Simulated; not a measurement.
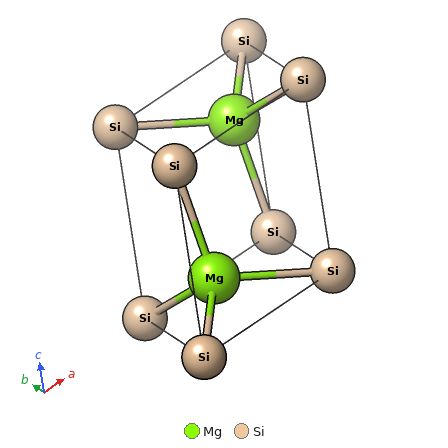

System: Mg₂Si, space group Fm-3m (No. 225). The picture shows the cell.

Structure:
```xyz
3
Lattice="0.0000 3.1690 3.1690 3.1690 0.0000 3.1690 3.1690 3.1690 0.0000" Properties=species:S:1:pos:R:3 pbc="T T T"
Mg    1.5845    1.5845    1.5845
Mg    4.7535    4.7535    4.7535
Si    0.0000    0.0000    0.0000
```

Calculation: Born effective charges by linear response at the zone centre, in units of the proton charge, Cartesian axes of the given cell; DFT, PBE, plane waves, PAW. Level: PBE, no spin polarisation.

- periodic directions: 3
- potentials: PAW
- wave cutoff: 420 eV
- k mesh: 6×6×6

What does the calculation give for the mean Born effective charge of each atom? The cases: Mg 1; Mg 2; Si.

The largest in size is that of Si, −3.69 e, and the charges add up to 0.00 e. The charges are isotropic.

```tsv
atom	mean Born effective charge (e)
Mg 1	1.844
Mg 2	1.844
Si	-3.687
```

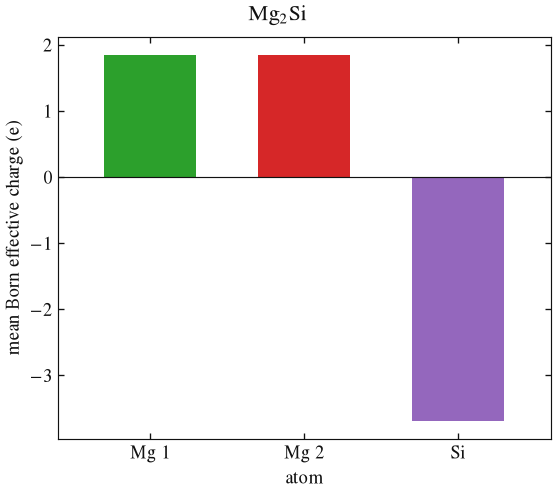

Cost: the run behind this (3 atoms in its input) needed 12 s of wall time on 2 threads of AMD EPYC 7R13 (Zen 3), with a peak memory of 0.71 GiB. The host was shared with other jobs. The program was a development build.
